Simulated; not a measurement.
System: substitution (removed Mo, added Nb) in MoS₂.

The given structure:
```yaml
crystal:
  lattice:
    - [1.59260, 0.91950, 7.43830]
    - [-1.59260, 0.91950, 7.43830]
    - [0.00000, -1.83900, 7.43830]
  atoms:
    - { symbol: Mo, position: [0.99980, 0.99980, 0.99980] }
    - { symbol: S, position: [0.40310, 0.40310, 0.40310] }
    - { symbol: S, position: [0.26310, 0.26310, 0.26310] }
```

Method: charge states of a point defect in a periodic supercell, each relaxed, energies over the elements' standard states with the Fermi level at the host's valence band top, point-charge and potential alignment terms added, no band filling term, levels over that top; plane waves with PAW datasets; energies extrapolated to zero smearing. Level: PBE, allowed.

host atoms in supercell 39; wave cutoff 420 eV; k mesh 2×2×2; occupations Gaussian; smearing width 0.01 eV; k shift (0.5, 0.5, 0.5) (mesh steps); start displacement 0 Å; defect kind substitution; removed element Mo; added element Nb; defect place (0.9998, 0.9998, 0.9998) (fraction of the host cell vector); host gap 1.452 eV; static dielectric xx yy zz (12.87, 12.87, 3.27).

Describe the result: the formation energy of each charge state against the Fermi level.

The stable charge changes at 0.12 eV (0/−1) above the valence band top. The lowest state is 0 at the valence band top, −1 at mid-gap and −1 at the conduction band bottom, 1.45 eV higher. With the Fermi level at mid-gap the formation energy is −0.9 eV against the elements' standard states.

```
charge  formation energy with the Fermi level at the valence band top (eV)
    +1                                                                0.08
     0                                                               -0.28
    -1                                                               -0.16
```

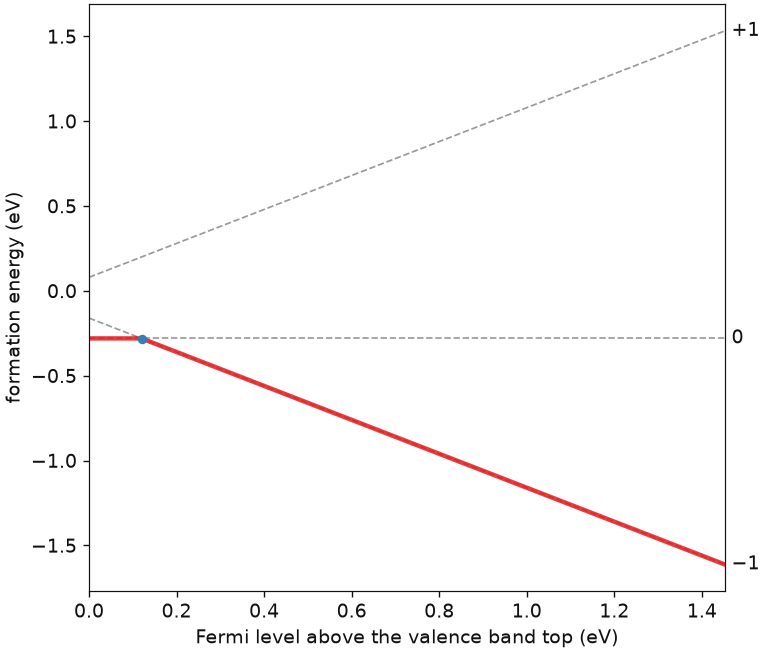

The thick line follows the lowest charge state; the axis spans the host's computed gap.

Note: a crossing between the sampled k points may be missed; charged cell in a neutralising background; coarse k mesh; fractional moment from partly filled bands; narrow smearing for a metal; small supercell; symmetry that the supercell leaves at the site kept.

Wall times with 39 atoms in the input: PBE single point, 65 s on 4 threads of AMD EPYC (Zen 3); PBE relaxation (3 runs), 69 s to 7.8 min each on 4 threads of Arm Neoverse V1. Launch command: `dft run input.yaml --threads 4 --pin off --max-ram 10240MiB --backend cpu --events-out ev --progress --plain --runs-dir out`. Each time covers all that its run computed. The machines were shared, so the times are rough. The program was a development build.
